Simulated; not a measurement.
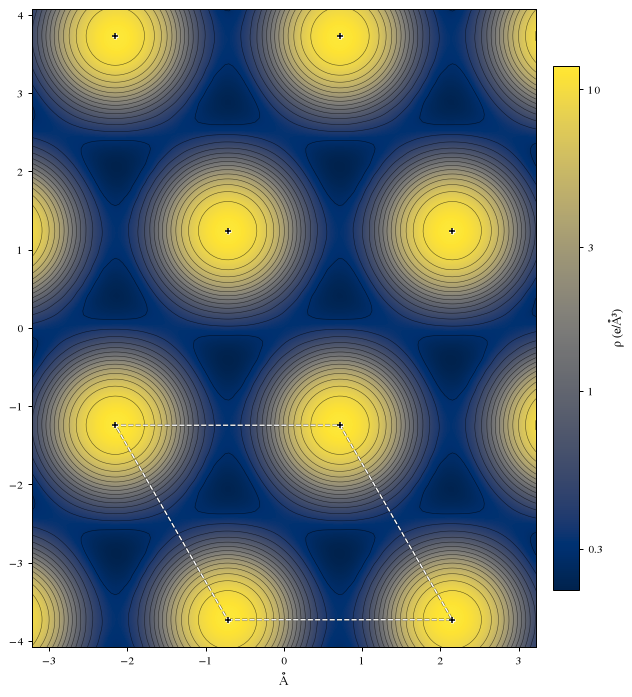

The valence electron density on a plane through atoms (crosses mark nuclei in the plane).

Computed with an electronic-structure code, DFT PBEsol, scalar-relativistic, plane waves, PAW.

Candidates:
A. Pt, a = 2.87 Å, b = 2.87 Å, c = 4.41 Å, α = 90.00°, β = 90.00°, γ = 120.00°. Space group P6₃/mmc; a structure from a database of computed crystals, not necessarily the ambient phase; changed on purpose from its base cell (strain +0.040 along x and y, -0.080 along z, atoms carried along); computed pressure about −8 GPa in this cell.
B. InP, a = 4.10 Å, b = 4.10 Å, c = 5.54 Å, α = 90.00°, β = 90.00°, γ = 90.00°. Space group I4/mmm; changed on purpose from its base cell (strain +0.015 along x and y, -0.030 along z, atoms carried along); computed pressure about −8 GPa in this cell.

Q: Which system is this?

A: Candidate A: Pt on the (001) plane of the conventional cell, which holds Pt. Pt–Pt (2.87 Å): ρ at the midpoint is about 0.32 e/Å³.

Timing: of two timed runs behind this (PBEsol single point; inputs of 2 atoms), the shorter took 17 s of wall time and the longer 28 s, on one thread of Intel Xeon at 2.5 GHz (Skylake/Cascade Lake). The hosts were shared with other jobs. The program was a development build.
